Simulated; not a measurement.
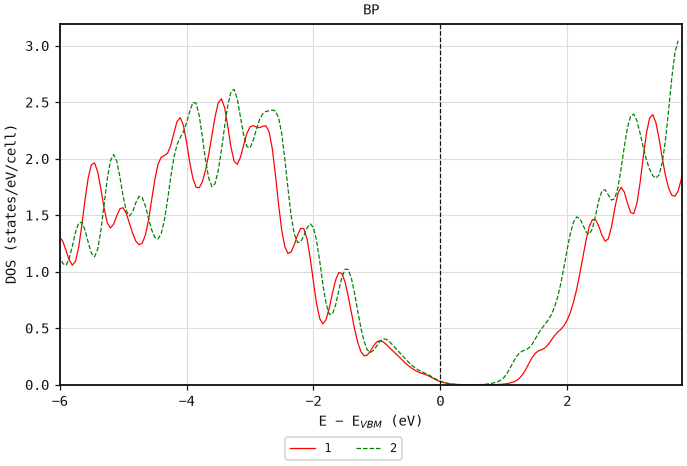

Total densities of states of BP, space group P6_3mc (No. 186), 4 atoms in the cell, by two methods on the same cell. The curves are built from the levels of the k mesh with Gaussians 0.3 eV wide, which also blur the band edges. Each is counted from its own valence-band top.

Which curve is which? The methods: LDA, r2SCAN.

1 is r2SCAN; 2 is LDA. r2SCAN gives a gap of 1.19 eV and LDA gives a gap of 0.92 eV.

Settings. r2SCAN: DFT, r2SCAN, plane waves, PAW, no spin polarisation, 12×12×6 k mesh, 500 eV cutoff. LDA: DFT, LDA, plane waves, PAW, no spin polarisation, 12×12×6 k mesh, 420 eV cutoff.

Timing: of two timed runs behind this (inputs of 4 atoms), the shorter needed 5 s of wall time and the longer 12 s, on 2 threads of Arm Neoverse N1. The hosts were shared, and the program was a development build.
